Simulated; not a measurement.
System: SnO₂, space group P4_2/mnm (No. 136).

Structure:
```
CELL_PARAMETERS angstrom
4.82771 0.00000 0.00000
0.00000 4.82771 0.00000
0.00000 0.00000 3.23799
ATOMIC_POSITIONS crystal
Sn 0.00000 0.00000 0.00000
Sn 0.50000 0.50000 0.50000
O 0.30661 0.30661 0.00000
O 0.19339 0.80661 0.50000
O 0.69339 0.69339 0.00000
O 0.80661 0.19339 0.50000
```

Displacement pattern for amplitude 1 (x, y, z for each atom, in the order of the cell):
```
atom      x      y     z
 Sn1  -0.02  -0.02  0.00
 Sn2  -0.18  -0.18  0.00
  O3   0.06   0.06  0.00
  O4   0.71   0.71  0.00
  O5   0.06   0.06  0.00
  O6   0.71   0.71  0.00
```

Calculation: a normal mode of the cell frozen into a crystal at growing amplitude, by plane-wave density functional theory with PAW datasets, free energies less that of the undisturbed cell, pressure positive in compression; scalar-relativistic. Level: PBE, no spin polarisation.

```csv
setting,value
wave cutoff,420 eV
k mesh,6×6×8
occupations,Gaussian
smearing width,0.05 eV
k shift,"(0, 0, 0) (mesh steps)"
start,relaxed
```

The points at mode amplitude −0.09, −0.03, 0.06 and 0.12 follow from computed ones by symmetry.

Predict the energy change, force along the mode, pressure and gap on the k mesh against mode amplitude. The mode amplitude takes the values −0.120, −0.090, −0.060, −0.030, 0.000, 0.015, 0.030, 0.045, 0.060, 0.075, 0.090, 0.105, 0.120 Å.

The energy rises on both sides of the starting structure, which is therefore a minimum along this path. The energy change is 52.3 meV/cell at mode amplitude −0.120 Å and 52.3 meV/cell at 0.120 Å; the lowest computed point is at mode amplitude 0.000 Å (0.0 meV/cell), and no other minimum shows. The force along the mode falls from 0.88 eV/Å at mode amplitude −0.120 Å to −0.88 eV/Å at 0.120 Å, and changes sign near 0.000 Å. The pressure goes from −0.087 GPa at mode amplitude −0.120 Å to −0.087 GPa at 0.120 Å, not monotonically, with a high of 0.001 GPa at 0.000 Å.

```json
{"mode amplitude, largest move (Å)": "-0.120", "energy change (meV/cell)": "52.3", "force along the mode (eV/Å)": "0.88", "pressure (GPa)": "-0.087", "gap on the k mesh (eV)": "0.695"}
{"mode amplitude, largest move (Å)": "-0.090", "energy change (meV/cell)": "29.3", "force along the mode (eV/Å)": "0.65", "pressure (GPa)": "-0.049", "gap on the k mesh (eV)": "0.689"}
{"mode amplitude, largest move (Å)": "-0.060", "energy change (meV/cell)": "13.0", "force along the mode (eV/Å)": "0.43", "pressure (GPa)": "-0.021", "gap on the k mesh (eV)": "0.685"}
{"mode amplitude, largest move (Å)": "-0.030", "energy change (meV/cell)": "3.2", "force along the mode (eV/Å)": "0.22", "pressure (GPa)": "-0.004", "gap on the k mesh (eV)": "0.682"}
{"mode amplitude, largest move (Å)": "0.000", "energy change (meV/cell)": "0.0", "force along the mode (eV/Å)": "0.00", "pressure (GPa)": "0.001", "gap on the k mesh (eV)": "0.681"}
{"mode amplitude, largest move (Å)": "0.015", "energy change (meV/cell)": "0.8", "force along the mode (eV/Å)": "-0.11", "pressure (GPa)": "0.000", "gap on the k mesh (eV)": "0.681"}
{"mode amplitude, largest move (Å)": "0.030", "energy change (meV/cell)": "3.2", "force along the mode (eV/Å)": "-0.22", "pressure (GPa)": "-0.004", "gap on the k mesh (eV)": "0.682"}
{"mode amplitude, largest move (Å)": "0.045", "energy change (meV/cell)": "7.3", "force along the mode (eV/Å)": "-0.32", "pressure (GPa)": "-0.011", "gap on the k mesh (eV)": "0.683"}
{"mode amplitude, largest move (Å)": "0.060", "energy change (meV/cell)": "13.0", "force along the mode (eV/Å)": "-0.43", "pressure (GPa)": "-0.021", "gap on the k mesh (eV)": "0.685"}
{"mode amplitude, largest move (Å)": "0.075", "energy change (meV/cell)": "20.3", "force along the mode (eV/Å)": "-0.54", "pressure (GPa)": "-0.034", "gap on the k mesh (eV)": "0.687"}
{"mode amplitude, largest move (Å)": "0.090", "energy change (meV/cell)": "29.3", "force along the mode (eV/Å)": "-0.65", "pressure (GPa)": "-0.049", "gap on the k mesh (eV)": "0.689"}
{"mode amplitude, largest move (Å)": "0.105", "energy change (meV/cell)": "39.9", "force along the mode (eV/Å)": "-0.77", "pressure (GPa)": "-0.067", "gap on the k mesh (eV)": "0.692"}
{"mode amplitude, largest move (Å)": "0.120", "energy change (meV/cell)": "52.3", "force along the mode (eV/Å)": "-0.88", "pressure (GPa)": "-0.087", "gap on the k mesh (eV)": "0.695"}
```

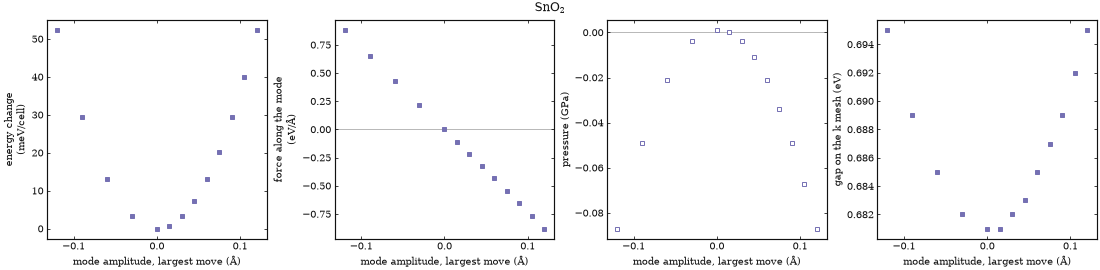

Timing: 9 of the runs behind this (PBE single point; inputs of 6 atoms) took 6 to 9.7 s of wall time each (median 6.2 s), on 1 to 2 threads of Arm Neoverse V1 or Arm Neoverse V2. Launch command of the longest: `dft run input.yaml --threads 1 --pin off --max-ram 2560MiB --backend cpu --events-out ev --progress --plain --runs-dir out`. The hosts were shared, and the program was a development build.
